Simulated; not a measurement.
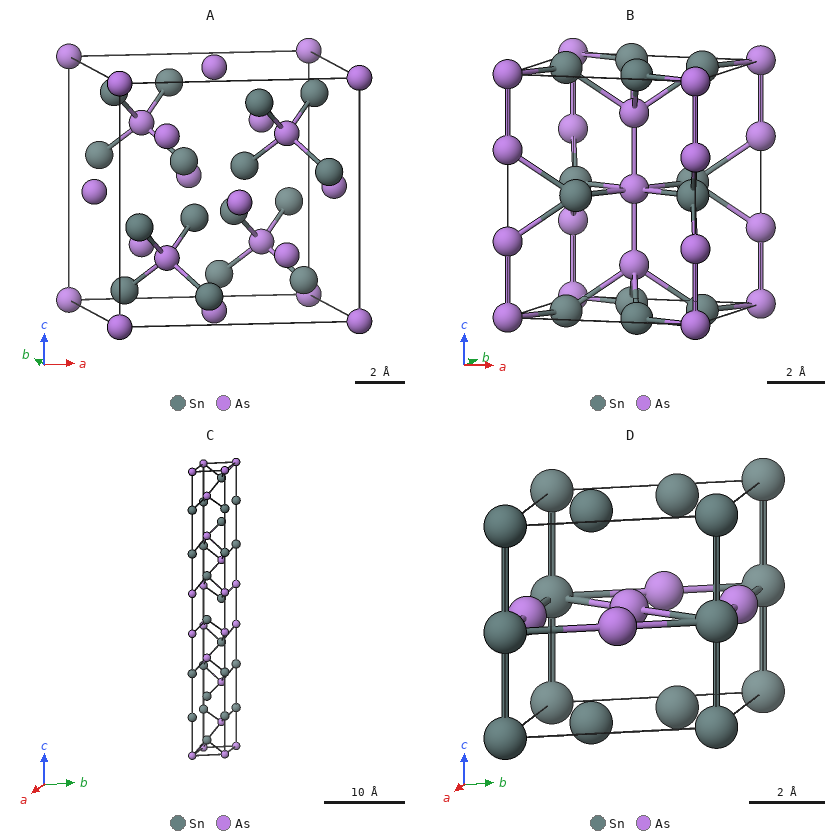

Four structures of Sn$_{4}$As$_{3}$, each relaxed to rest (conventional cells in solid outline, small ones repeated, each panel with its own scale). Method: DFT PBE, scalar-relativistic, plane waves, PAW, without spin polarisation.

### Name the structure in each panel.

A: 28 atoms a cell on a face-centred cubic lattice, F-43m; B: 14 atoms a cell on a body-centred tetragonal lattice, I4/m; C: 21 atoms a cell on a rhombohedral (trigonal R) lattice, R-3m; D: 7 atoms a cell on a primitive hexagonal lattice, P-62m.

### Which of these is lowest in energy, and how far above it do the others lie?

C, then B (+279 meV/atom), D (+301 meV/atom) and A (+1156 meV/atom), energies at zero smearing.

### Collect the results in a table.

| panel | structure | E − E(lowest) (meV/atom) | volume (Å³/atom) | gap (eV) |
| --- | --- | --- | --- | --- |
| C | R-3m | 0 | 26.1 | metal |
| B | I4/m | 279 | 30.2 | metal |
| D | P-62m | 301 | 25.1 | metal |
| A | F-43m | 1156 | 36.8 | metal |

Some of these may be structure types tried for this composition rather than known phases, and the most stable form need not be among them. Gaps are taken on the k-mesh, the band path or extra points of each run.

Wall-clock times with 7 atoms in the input: PBE single point (3 runs), 76 s to 3.5 min each on 1 to 4 threads; PBE cell relaxation, 9.4 min on one thread. They ran on various Arm Neoverse and Intel Xeon processors. The times give a sense of scale, and aren't a controlled comparison. The hosts were shared with other jobs. The program was a development build.
